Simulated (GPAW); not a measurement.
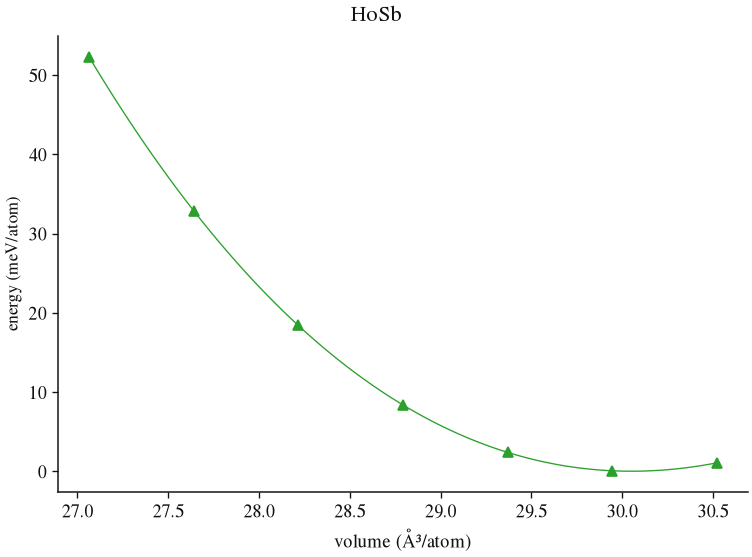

The figure shows the energy against volume for HoSb, space group Fm-3m (No. 225).

Starting cell:
```
Ho Sb
1.0
     0.00000    3.06500    3.06500
     3.06500    0.00000    3.06500
     3.06500    3.06500    0.00000
Ho Sb
1 1
Cartesian
  0.0000 0.0000 0.0000
  3.0650 3.0650 3.0650
```

Computed with GPAW 26.7.0: PAW DFT in plane waves, on a grid or in atomic orbitals, collinear spins; energies at scaled volumes of the given cell, shape and fractions fixed, counted from the fit's minimum, third-order Birch-Murnaghan fit. Level: mBEEF, collinear spin.

- k mesh: 5×5×5
- occupations: Fermi–Dirac
- smearing width: 0.05 eV
- potentials: GPAW PAW data sets (gpaw data 1.2.1)
- wave cutoff: 800 eV
- program settings: basis pw

This calculation gives: equilibrium volume 30.05 Å³/atom and bulk modulus 47.3 GPa.

Now the level changes from mBEEF to r2SCAN. Predict the effect.

The equilibrium volume rises from 30.05 to 30.27 Å³/atom (+0.7 %) and the bulk modulus rises from 47.3 to 55.8 GPa (+18 %).

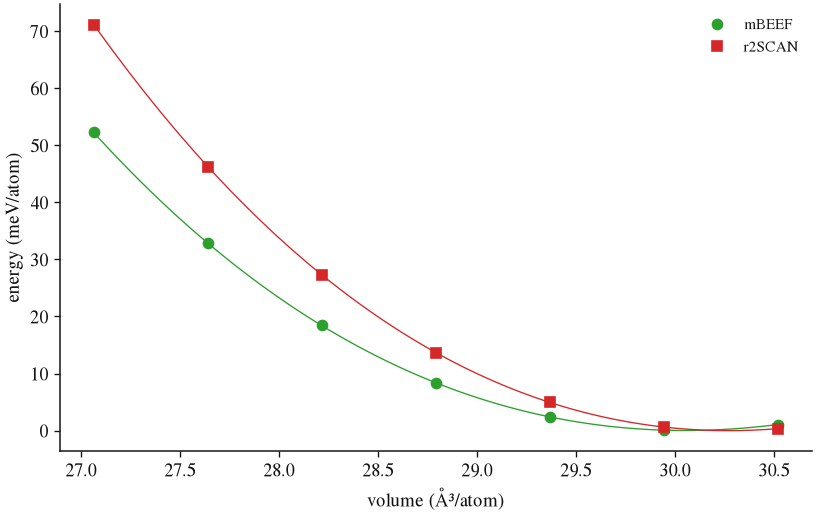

The two results together.

For both, limits of the calculation: compensation charges of f shells cut short; the fit and the printed pressures may not fully agree, or the minimum may lie near the end of the range; may lie on a higher state.

V0 and the bulk modulus come from third-order Birch–Murnaghan fits.

Wall time of the runs with 2 atoms in the input: r2SCAN equation of state, 22 min on one thread of Arm Neoverse V2; mBEEF equation of state, 34 min on one thread of Arm Neoverse V1. Each time covers all that its run computed. The hosts were shared with other jobs.
